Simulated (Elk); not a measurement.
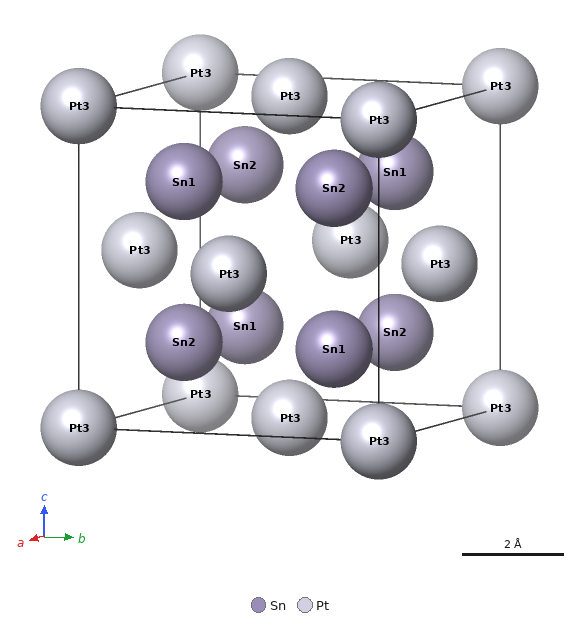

The input geometry (spheres-only view of the cell 4 times as large as that of the calculation, set on its symmetry axes, seen slightly off an axis; atoms are numbered from 1 in the order of the input).

## Density-of-states calculation of Sn₂Pt (part 1 of 2)

The run: density-of-states calculation of Sn₂Pt (3 atoms in the cell). Method and program: DFT, PBEsol, all-electron APW+lo, core hole, Dirac cores, scalar-relativistic bands, no spin polarisation (Elk 11.2.3 (patched build)).

The structure derives from an entry of the Crystallography Open Database. It belongs to a series of runs on one base structure; here: hole of 0.5 electron in 3p3/2 of atom 1 (Sn).

**Input (elk.in)**
```
tasks
  0
  10

xctype
  22

rgkmax
  7.0

gmaxvr
  12.0

lmaxapw
  8

lmaxo
  6

lmaxi
  3

nrmtscf
  1.5

nempty
  10

epspot
  1e-06

epsengy
  1e-05

maxscl
  120

lradstp
  4

swidth
  0.003

sppath
  './'

avec
  0.00000000000 6.07074517536 6.07074517536
  6.07074517536 0.00000000000 6.07074517536
  6.07074517536 6.07074517536 0.00000000000

atoms
  3
  'Sn_h1.in'
  1
  0.250000000000 0.250000000000 0.250000000000   0.000 0.000 0.000
  'Sn.in'
  1
  0.750000000000 0.750000000000 0.750000000000   0.000 0.000 0.000
  'Pt.in'
  1
  0.000000000000 0.000000000000 0.000000000000   0.000 0.000 0.000

ngridk
  7 7 7

wplot
  150 100 1
  -0.45 0.75
```

**Species file Sn.in**
```
 'Sn'                                       : spsymb
 'tin'                                      : spname
  -50.0000                                  : spzn
   216395.0922                              : spmass
  0.282843E-06    2.4000    49.2770    600    : rminsp, rmt, rmaxsp, nrmt
  17                                        : nstsp
   1   0   1   2.00000  T                   : nsp, lsp, ksp, occsp, spcore
   2   0   1   2.00000  T
   2   1   1   2.00000  T
   2   1   2   4.00000  T
   3   0   1   2.00000  T
   3   1   1   2.00000  T
   3   1   2   4.00000  T
   3   2   2   4.00000  T
   3   2   3   6.00000  T
   4   0   1   2.00000  T
   4   1   1   2.00000  F
   4   1   2   4.00000  F
   4   2   2   4.00000  F
   4   2   3   6.00000  F
   5   0   1   2.00000  F
   5   1   1   1.00000  F
   5   1   2   1.00000  F
   1                                        : apword
    0.1500   0  F                           : apwe0, apwdm, apwve
   0                                        : nlx
   5                                        : nlorb
   0   2                                    : lorbl, lorbord
    0.1500   0  F                           : lorbe0, lorbdm, lorbve
    0.1500   1  F
   1   2                                    : lorbl, lorbord
    0.1500   0  F                           : lorbe0, lorbdm, lorbve
    0.1500   1  F
   2   2                                    : lorbl, lorbord
    0.1500   0  F                           : lorbe0, lorbdm, lorbve
    0.1500   1  F
   1   2                                    : lorbl, lorbord
    0.1500   0  F                           : lorbe0, lorbdm, lorbve
   -3.1993   0  T
   2   2                                    : lorbl, lorbord
    0.1500   0  F                           : lorbe0, lorbdm, lorbve
   -0.9327   0  T
```

**Species file Pt.in**
```
 'Pt'                                       : spsymb
 'platinum'                                 : spname
  -78.0000                                  : spzn
   355605.4401                              : spmass
  0.226455E-06    2.5800    42.0382    700    : rminsp, rmt, rmaxsp, nrmt
  22                                        : nstsp
   1   0   1   2.00000  T                   : nsp, lsp, ksp, occsp, spcore
   2   0   1   2.00000  T
   2   1   1   2.00000  T
   2   1   2   4.00000  T
   3   0   1   2.00000  T
   3   1   1   2.00000  T
   3   1   2   4.00000  T
   3   2   2   4.00000  T
   3   2   3   6.00000  T
   4   0   1   2.00000  T
   4   1   1   2.00000  T
   4   1   2   4.00000  T
   4   2   2   4.00000  T
   4   2   3   6.00000  T
   4   3   3   6.00000  F
   4   3   4   8.00000  F
   5   0   1   2.00000  T
   5   1   1   2.00000  F
   5   1   2   4.00000  F
   5   2   2   4.00000  F
   5   2   3   5.00000  F
   6   0   1   1.00000  F
   1                                        : apword
    0.1500   0  F                           : apwe0, apwdm, apwve
   0                                        : nlx
   7                                        : nlorb
   0   2                                    : lorbl, lorbord
    0.1500   0  F                           : lorbe0, lorbdm, lorbve
    0.1500   1  F
   1   2                                    : lorbl, lorbord
    0.1500   0  F                           : lorbe0, lorbdm, lorbve
    0.1500   1  F
   2   2                                    : lorbl, lorbord
    0.1500   0  F                           : lorbe0, lorbdm, lorbve
    0.1500   1  F
   3   2                                    : lorbl, lorbord
    0.1500   0  F                           : lorbe0, lorbdm, lorbve
    0.1500   1  F
   3   2                                    : lorbl, lorbord
    0.1500   0  F                           : lorbe0, lorbdm, lorbve
   -2.5235   0  T
   1   2                                    : lorbl, lorbord
    0.1500   0  F                           : lorbe0, lorbdm, lorbve
   -1.9151   0  T
   2   2                                    : lorbl, lorbord
    0.1500   0  F                           : lorbe0, lorbdm, lorbve
   -0.2143   0  T
```

Hardware: 1 thread of Arm Neoverse V1, 112 GiB of memory available, shared host.

Launch command:
```bash
OMP_NUM_THREADS=1 elk
```

**Standard output**
```
┌─────────────────────────────────┐
│ Elk code version 11.2.3 started │
└─────────────────────────────────┘

Info(readinput): the functional depends on the density's gradient
 twice the muffin-tin radial points are taken where nrmtscf is not given

┌──────────────────┐
│ Current task : 0 │
└──────────────────┘

Info(findsymcrys): atomic basis shift (lattice) :
  0.7500000000      0.7500000000      0.7500000000
See GEOMETRY.OUT for new atomic positions

Warning(gndstate): core states of species 1 leak from the muffin-tin :   0.1795450231E-03

Warning(gndstate): core states of species 2 leak from the muffin-tin :   0.2206142448E-03

Warning(gndstate): core states of species 3 leak from the muffin-tin :   0.5036671556E-03

┌───────────────────┐
│ Current task : 10 │
└───────────────────┘

Info(writedos):
 Total density of states written to TDOS.OUT

 Partial density of states written to PDOS_Sss_Aaaaa.OUT
 for all species and atoms

 Spin-quantisation axis :    0.000000000       0.000000000       1.000000000

 Eigenvalues of a random matrix symmetrised with the site
 symmetries in the Yₗₘ basis written to ELMIREP.OUT for all
 species and atoms. Degenerate eigenvalues correspond to
 irreducible representations of each site symmetry group

 Interstitial density of states written to IDOS.OUT

 Fermi energy is at zero in plots

 DOS units are states/Hartree/unit cell

┌──────────────────┐
│ Elk code stopped │
└──────────────────┘
```

**INFO.OUT (set-up, first and last loops)**
```
┌─────────────────────────┐
│ Elk code version 11.2.3 │
└─────────────────────────┘

All units are atomic (Hartree, Bohr, etc.)

┌─────────────────────────────────────────────────┐
│ Ground-state run starting from atomic densities │
└─────────────────────────────────────────────────┘

Lattice vectors :
   0.000000000       6.070745175       6.070745175
   6.070745175       0.000000000       6.070745175
   6.070745175       6.070745175       0.000000000

Reciprocal lattice vectors :
 -0.5174970391      0.5174970391      0.5174970391
  0.5174970391     -0.5174970391      0.5174970391
  0.5174970391      0.5174970391     -0.5174970391

Unit cell volume      :    447.4618417
Brillouin zone volume :   0.5543494223

Muffin-tin inner radius fraction :   0.1000000000E-01

Nuclei treated as point charges

Species : 1 (Sn_h1)
 parameters loaded from : Sn_h1.in
 name : tin
 nuclear charge    :   -50.00000000
 electronic charge :    50.00000000
 atomic mass :    216395.0922
 muffin-tin radius :    2.400000000
 number of radial points in muffin-tin :    897
 inner part over the whole radius :   0.9334034672E-02
 number on inner part of muffin-tin    :    641
 approximate nuclear radius :   0.8828114845E-04
 number of mesh points to nuclear radius :    338
 atomic positions (lattice), magnetic fields (Cartesian) :
  1 :   0.00000000  0.00000000  0.00000000    0.00000000  0.00000000  0.00000000

Species : 2 (Sn)
 parameters loaded from : Sn.in
 name : tin
 nuclear charge    :   -50.00000000
 electronic charge :    50.00000000
 atomic mass :    216395.0922
 muffin-tin radius :    2.400000000
 number of radial points in muffin-tin :    897
 inner part over the whole radius :   0.9334034672E-02
 number on inner part of muffin-tin    :    641
 approximate nuclear radius :   0.8828114845E-04
 number of mesh points to nuclear radius :    338
 atomic positions (lattice), magnetic fields (Cartesian) :
  1 :   0.50000000  0.50000000  0.50000000    0.00000000  0.00000000  0.00000000

Species : 3 (Pt)
 parameters loaded from : Pt.in
 name : platinum
 nuclear charge    :   -78.00000000
 electronic charge :    78.00000000
 atomic mass :    355605.4401
 muffin-tin radius :    2.580000000
 number of radial points in muffin-tin :   1049
 inner part over the whole radius :   0.9655482182E-02
 number on inner part of muffin-tin    :    757
 approximate nuclear radius :   0.1029052813E-03
 number of mesh points to nuclear radius :    412
 atomic positions (lattice), magnetic fields (Cartesian) :
  1 :   0.75000000  0.75000000  0.75000000    0.00000000  0.00000000  0.00000000

Total number of atoms per unit cell :    3
Total muffin-tin volume :    187.7479104
 ratio of muffin-tin to unit cell volume :   0.4195841811

Spin treatment :
 spin-unpolarised

Number of Bravais lattice symmetries :   48
Number of crystal symmetries         :   24
Crystal has no inversion symmetry
Complex Hermitian eigensolver will be used

k-point grid :      7     7     7
k-point offset :    0.000000000       0.000000000       0.000000000
k-point set is reduced with full crystal symmetry group
Total number of k-points :       30

Muffin-tin radius times maximum |G+k| :    7.000000000
 using average radius
Maximum |G+k| for APW functions       :    2.845528455
Maximum (1/2)|G+k|²                   :    4.048516095
Maximum |G| for potential and density :    12.00000000
Constant for pseudocharge density :    8
 order of it for each species :   15  15  15
 order of it for pair densities of each species (exact exchange by exxq0 0: 15) :    9   9  11
Radial integration step length :    4

G-vector grid sizes :     35    35    35
Number of G-vectors :    13107

Maximum angular momentum used for
 APW functions            :    8
 outer part of muffin-tin :    6
 inner part of muffin-tin :    3

Total nuclear charge    :   -178.0000000
Total core charge       :    107.5000000
Total valence charge    :    70.50000000
Total excess charge     :    0.000000000
Total electronic charge :    178.0000000

Effective Wigner radius, rₛ :   0.8434949071

Number of empty states         :     30
Total number of valence states :     66
Total number of core states    :    108

Third-order local-orbitals added for an l without core states : T
Total number of local-orbitals :     72

Exchange-correlation functional :     22     0     0
 PBEsol, Phys. Rev. Lett. 100, 136406 (2008)
 gradient requirement :    1
 generalised gradient approximation (GGA)

Smearing type :    3
 Fermi-Dirac
Smearing width :   0.3000000000E-02
Effective electronic temperature (K) :    947.3250744

Mixing type :    3
 Broyden mixing, J. Phys. A: Math. Gen. 17, L317 (1984)

Kohn-Sham potential initialised from atomic data

┌──────────────────────────────┐
│ Self-consistent loop started │
└──────────────────────────────┘

┌─────────────────┐
│ Loop number : 1 │
└─────────────────┘

Energies :
 Fermi                       :     0.20501713518436
 sum of occupied eigenvalues :     -18806.575425768
 electron kinetic            :      34082.086282977
 core electron kinetic       :      32780.092127006
 Coulomb                     :     -64188.443837245
 Coulomb potential           :     -52006.314293577
 nuclear-nuclear             :     -2832.3325558431
 electron-nuclear            :     -70768.354394145
 Hartree                     :      9412.2431127431
 Madelung                    :     -38185.286690457
 xc potential                :     -882.34741516886
 exchange                    :     -664.51086522575
 correlation                 :     -11.475721334118
 electron entropic           :    -0.13389993433124E-02
 total energy                :     -30782.345479828

Charges :
 core                        :    107.5000000
 valence                     :    70.50000000
 interstitial                :    6.165345992
 muffin-tins (core leakage)
  species : 1 (Sn_h1)
   atom 1                    :    47.54652072     (  0.1856367574E-03)
  species : 2 (Sn)
   atom 1                    :    47.68957494     (  0.2283962085E-03)
  species : 3 (Pt)
   atom 1                    :    76.59855836     (  0.5551337219E-03)
 total in muffin-tins        :    171.8346540
 total calculated charge     :    177.9985480
 total charge                :    178.0000000
 error                       :   0.1452046139E-02

┌─────────────────┐
│ Loop number : 2 │
└─────────────────┘
```

Timing: the Elk run behind this (3 atoms in its input) took 49 s (wall time) on one thread of Arm Neoverse V1. The machine was shared with other jobs.
